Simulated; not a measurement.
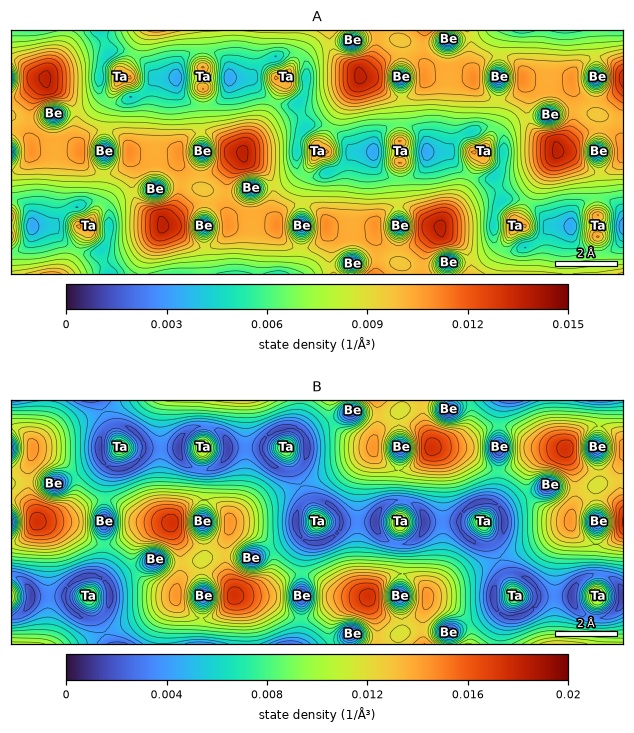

TaBe$_{3}$: densities of the states in two energy windows, on the (110) plane of the conventional cell.

Space group R-3m. Spin-orbit coupling, left out here, splits and shifts the levels of such heavy elements, by tenths of an eV up to several eV. The cell comes from a database of computed structures, not from a measurement.

Level of theory: DFT PBE, scalar-relativistic, plane waves, PAW.

In a PAW calculation such maps are meaningful between the atoms, not at the nuclei.

Match the panels to the energy ranges (zero at the Fermi level): −9.4 to −6.3 eV and −6.3 to −3.1 eV.

Panel A: −6.3 to −3.1 eV, the middle third of the occupied valence band, mainly Be 2s (45 %), Ta 5d (35 %) and Ta 6s (20 %).
Panel B: −9.4 to −6.3 eV, the lower third of the occupied valence band, mainly Be 2s (70 %), Ta 6s (20 %) and Ta 5d (10 %).
The characters are Löwdin shares on a minimal set of atomic orbitals.

Run time: 42 s on 4 threads of Arm Neoverse N1, with other jobs on the host, peak memory 1 GiB.
